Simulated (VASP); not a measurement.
**A series of single points on Al$_{2}$O$_{3}$**

System: Al$_{2}$O$_{3}$ (5 atoms in the cell).
Method: Kohn-Sham DFT of a periodic cell, PBE, VASP PAW PBE potentials, recommended, no spin polarisation (VASP 6.6.1).

The 7 runs differ only in the geometry, by an even scaling of the cell at fixed fractional positions. The structure derives from a Materials Project entry.

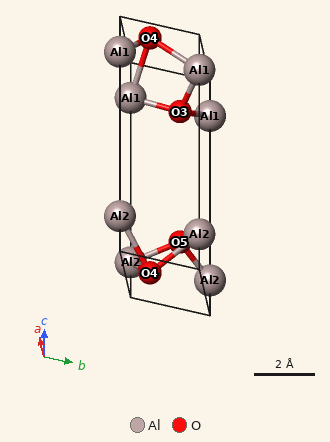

Figure 1. The structure of run 4 (ball-and-stick view of the cell of the calculation, seen at an oblique angle; atoms are numbered from 1 in the order of the input).

## INCAR of run 4
```
PREC = Accurate
ENCUT = 520
EDIFF = 1E-7
ISMEAR = -1
SIGMA = 0.05
LREAL = False
LASPH = True
NELM = 100
ALGO = Normal
ISIF = 2
LWAVE = False
LCHARG = True
GGA = PE
LELF = True
LVHAR = True
NBANDS = 20
```

## KPOINTS of run 4
```
regular mesh
0
Gamma
  11 11 3
```

## POSCAR of run 4
```
Al2O3
1.0
    2.8843249483      0.0000000000      0.0000000000
   -1.4421624742      2.4978986780      0.0000000000
    0.0000000000      0.0000000000      9.3367544600
Al O
2 3
Direct
    0.0000000000      0.0000000000      0.8500076700
    0.0000000000      0.0000000000      0.1499923300
    0.3333333333      0.6666666667      0.7776830800
    0.6666666667      0.3333333333      0.0000000000
    0.3333333333      0.6666666667      0.2223169200
```

Command:
```bash
cat potpaw_PBE.64/Al/POTCAR potpaw_PBE.64/O/POTCAR > POTCAR
mpirun -np 1 vasp_std > vasp.out
```

Lattice vectors (Å) and fractional positions of run 4:
```
   2.884325    0.000000    0.000000
  -1.442162    2.497899    0.000000
   0.000000    0.000000    9.336754
Al  0.000000  0.000000  0.850008
Al  0.000000  0.000000  0.149992
O   0.333333  0.666667  0.777683
O   0.666667  0.333333  0.000000
O   0.333333  0.666667  0.222317
```

Run 3 has the same physical settings and fractional positions; its lattice vectors (Å) are:
```
   2.864966    0.000000    0.000000
  -1.432483    2.481134    0.000000
   0.000000    0.000000    9.274090
```

## Results, with one run withheld

```csv
run,volume per atom (Å³),"free energy per atom, from the lowest run given (meV)",pressure (GPa),gap on the mesh (eV)
1,12.647,25.10,10.05,5.32
2,12.916,11.06,6.38,5.13
3,13.185,?,?,?
4,13.454,0.00,0.08,4.77
5,13.723,1.90,−2.62,4.60
6,13.992,8.12,−5.07,4.44
7,14.261,18.26,−7.28,4.28
```

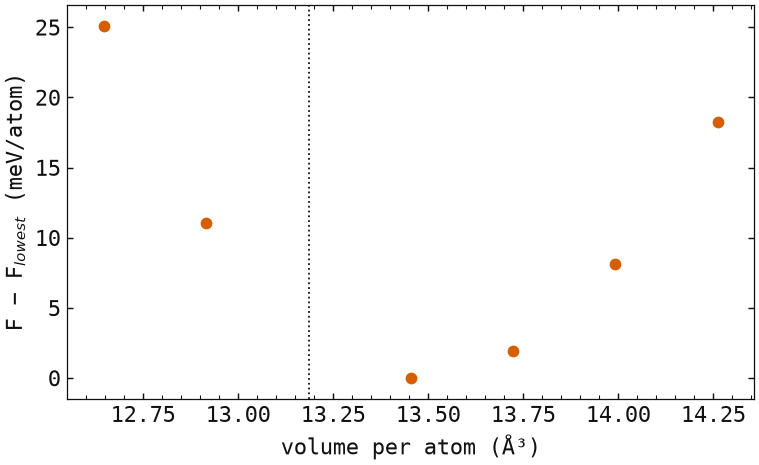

Figure 2. Free energy per atom of the runs given; the dotted line marks run 3.

Fit the runs given and predict run 3.

A cubic polynomial in V^(−2/3) (the Birch–Murnaghan form), fitted to the 6 runs given, misses them by under 0.01 meV per atom. With x = V^(−2/3) − 0.17656 Å⁻², it reads F = −0.018555 − 13.684 x + 4.2911e+05 x² + 69082 x³ (meV per atom). At run 3 it gives 2.88 meV per atom, and the run itself gives 2.88. The slope of the fit gives a pressure −dF/dV of 3.24 GPa there, and the run prints 3.07 GPa. The two needn't agree exactly: the fit is approximate, and the printed stress carries an error of its own. The fit has its minimum at 13.477 Å³ per atom, where V d²F/dV² gives 141 GPa. Cell shape and fractional positions are held, so this is the stiffness under even scaling; the relaxed bulk modulus wasn't computed and can be far lower in a crystal of layers, chains or molecules like this one. The gap on the mesh goes, without turning, from 5.32 eV in run 1 to 4.28 eV in run 7; run 3 has 4.95 eV. These are gaps of this functional on this mesh, which can miss the band edges; they aren't the measured gap.

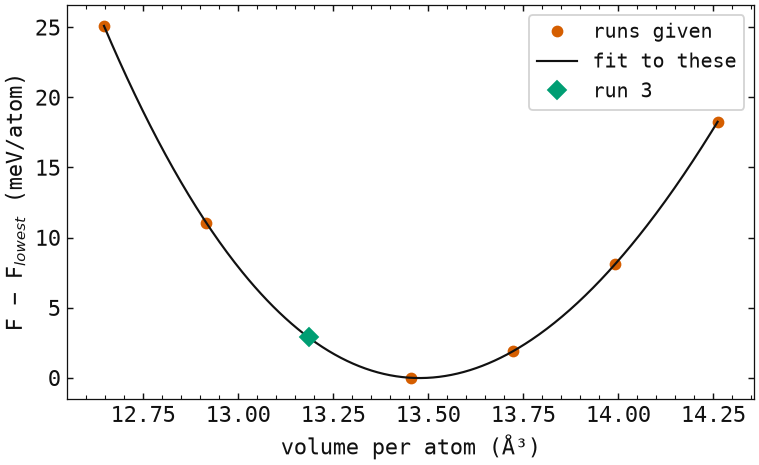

Figure 3. The fit and the withheld run.

## OSZICAR and lines of OUTCAR (run 3)
```
N       E                     dE             d eps       ncg     rms          rms(c)
DAV:   1     0.126890083097E+03    0.12689E+03   -0.12362E+04  1280   0.108E+03
DAV:   2    -0.321334323233E+02   -0.15902E+03   -0.15398E+03  1596   0.254E+02
DAV:   3    -0.408517361560E+02   -0.87183E+01   -0.86877E+01  1664   0.620E+01
DAV:   4    -0.409447051716E+02   -0.92969E-01   -0.92944E-01  1624   0.703E+00
DAV:   5    -0.409462258783E+02   -0.15207E-02   -0.15207E-02  1644   0.858E-01    0.129E+01
DAV:   6    -0.364192911180E+02    0.45269E+01   -0.14322E+01  1416   0.271E+01    0.455E+00
DAV:   7    -0.364053857278E+02    0.13905E-01   -0.49144E-01  1540   0.469E+00    0.253E+00
DAV:   8    -0.363764383136E+02    0.28947E-01   -0.55620E-02  1672   0.221E+00    0.851E-01
DAV:   9    -0.363701533207E+02    0.62850E-02   -0.21183E-02  1720   0.121E+00    0.193E-01
DAV:  10    -0.363705090827E+02   -0.35576E-03   -0.36538E-03  1508   0.402E-01    0.140E-01
DAV:  11    -0.363706962237E+02   -0.18714E-03   -0.31470E-03  1436   0.548E-01    0.767E-02
DAV:  12    -0.363705908843E+02    0.10534E-03   -0.51929E-04  1464   0.169E-01    0.502E-02
DAV:  13    -0.363705642858E+02    0.26599E-04   -0.24986E-04  1472   0.123E-01    0.209E-02
DAV:  14    -0.363705570917E+02    0.71941E-05   -0.26334E-05  1584   0.532E-02    0.613E-03
DAV:  15    -0.363705570833E+02    0.83751E-08   -0.58700E-06  1500   0.172E-02    0.214E-03
DAV:  16    -0.363705571109E+02   -0.27669E-07   -0.41913E-07  1436   0.492E-03
   1 F= -.36370557E+02 E0= -.36370557E+02  d E =-.177316E-10
[... from OUTCAR:]
  free energy    TOTEN  =       -36.37055711 eV
  energy without entropy =      -36.37055711  energy(sigma->0) =      -36.37055711
 E-fermi :   2.2038     XC(G=0):  -8.6076     alpha+bet :-10.8546
  free  energy   TOTEN  =       -36.3705571109 eV
  energy  without entropy=      -36.3705571109  energy(sigma->0) =      -36.37055711
```

Wall-clock times with 5 atoms in the input: PBE single point, 29 s; PBE equation of state (5 runs), 34 to 40 s each. They ran on one MPI rank of Intel Xeon Platinum 8488C (Sapphire Rapids). Each time covers all that its run computed. The hosts were shared, so the times are rough.
